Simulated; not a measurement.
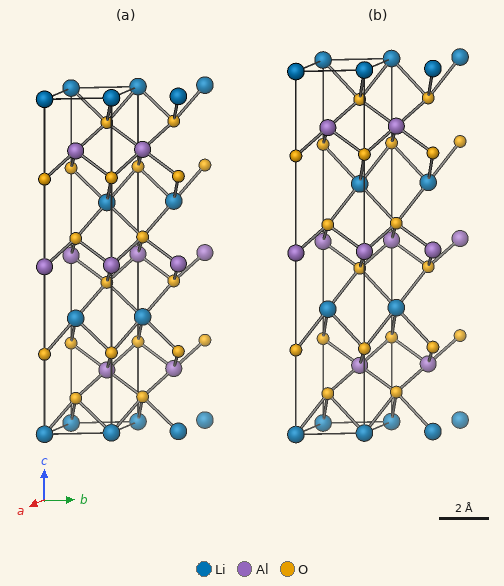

Left: a symmetric starting cell of LiAlO$_{2}$. Right: the same structure after one change, at the same scale. A ball-and-stick model of the conventional cell (3 times the calculation's cell), repeated 1 × 2 × 1 with one cell outlined, seen slightly off an axis. Lengths and directions refer to the drawn axes.

Computed with DFT PBE, scalar-relativistic, plane waves, PAW. Set-up: plane-wave cutoff 420 eV; k-point mesh 9 × 9 × 9; occupations gaussian; smearing width 0.02 eV; no spin polarisation.

**What was changed?**

The cell is strained by +8.4 % along c and +2.4 % across it (volume +13.6 %) and the O atoms are displaced by 0.09 Å relative to the cell. No relaxation follows. The starting cell wasn't computed here and needn't be at equilibrium, so the pressure needn't be due to the change alone.

**What does the change do?**

The pressure is −5.7 GPa (not all of it need come from the change, since the unchanged cell can be under pressure at this level too). The principal stresses (compression positive) are −9.3 GPa along c and −3.9 GPa across it. The largest forces, 0.74 eV/Å, act on 2 O atoms of the calculation's cell. The forces point straight back along the displacements (cosine −1.00). Some distances before and after: Li–O 2.095 → 2.258 Å, Al–O 1.906 → 1.935 Å. The space group stays R-3m (No. 166).

Cost: the PBE single point behind this (4 atoms in its input) needed 3 s of wall time on one thread (processor not recorded). The program was a development build.
